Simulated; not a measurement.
Cell and atoms:

```cif
data_structure
_symmetry_space_group_name_H-M 'P 1'
_symmetry_Int_Tables_number 1
_cell_length_a 3.5121
_cell_length_b 3.5121
_cell_length_c 5.2552
_cell_angle_alpha 90.000
_cell_angle_beta 90.000
_cell_angle_gamma 120.000
_cell_volume 56.14
loop_
_atom_site_label
_atom_site_type_symbol
_atom_site_fract_x
_atom_site_fract_y
_atom_site_fract_z
_atom_site_occupancy
Pt1 Pt 0.00000 0.00000 0.00000 1
S1 S 0.33333 0.66667 0.23757 1
S2 S 0.66667 0.33333 0.76243 1
```

Question: Work out the structure from the coordinates.

Answer: Composition: PtS2. The atoms follow space group P-3m1 (No. 164); the Bravais lattice is primitive hexagonal. Type of structure: cadmium iodide (CdI₂, 1T) type. The cell holds 3 atoms (1 Pt, 2 S), Z = 1. Around each Pt lie six S in a distorted octahedral arrangement at 2.38 Å. Each S atom is coordinated by three Pt in a trigonal pyramidal arrangement at 2.38 Å. The bonds build PtS2 layers parallel to (001).

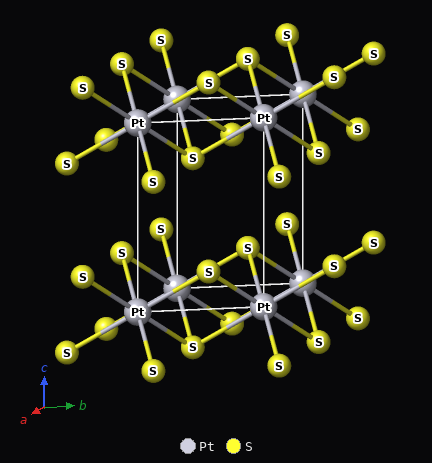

The structure above is drawn in ball-and-stick style and viewed slightly off an axis. The wireframe shows the conventional unit cell. Bonded atoms from the next cells complete the picture.

The structure comes from a structure as deposited in the Crystallography Open Database. The cell was then strained or its atoms displaced on purpose. It was run through an electronic-structure code as a DFT input.

Timing: the HSE06 single point behind this (3 atoms in its input) needed 2 min on 4 threads of Intel Xeon at 2.5 GHz (Skylake/Cascade Lake), with a peak memory of 1.4 GiB. The command was `dft run input.yaml --threads 4 --pin off --max-ram 5529MiB --backend cpu --events-out ev --progress --plain --runs-dir out`. The host was shared, so the time is rough. The program was a development build.
